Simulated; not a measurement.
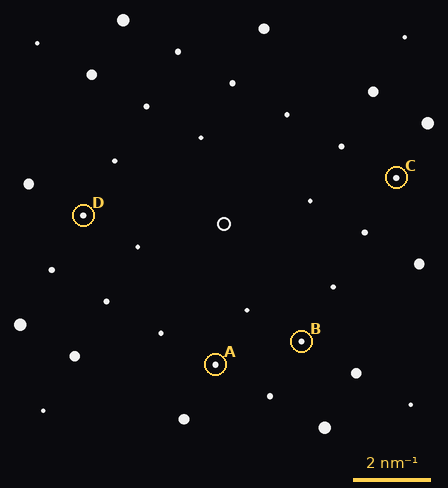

The pattern is a kinematic simulation for 300 kV electrons (no multiple scattering; isotropic B = 1 Å²). The zone axis points towards the electron source and the pattern is seen from the source side.

Crystal: Ge, space group P4_32_12 (No. 96), a = 6.053 Å, c = 7.249 Å. Structure: the end point of a relaxation with DFT, RPBE, plane waves (420 eV) with PAW, scalar-relativistic.

```tsv
atom	site	symmetry	x	y	z
Ge	4a	..2	0.0871	0.0871	0.0000
Ge	8b	1	0.1701	0.3717	0.2521
```

Spot A is indexed -2 -1 0 and spot B -1 -2 0.

**What are the indices of the remaining marked spots?**

C = −2A + 2B = 2 -2 0 (d = 2.140 Å). D = (4/3)A − (5/3)B = -1 2 0 (d = 2.707 Å).

**Find the zone axis.**

The cross product of A and B is parallel to [001]; every spot obeys hu + kv + lw = 0.

Time and hardware: the RPBE relaxation behind this (12 atoms in its input) needed 22 s on 4 threads of Arm Neoverse V2, with a peak memory of 0.85 GiB. The host was shared, and the program was a development build.
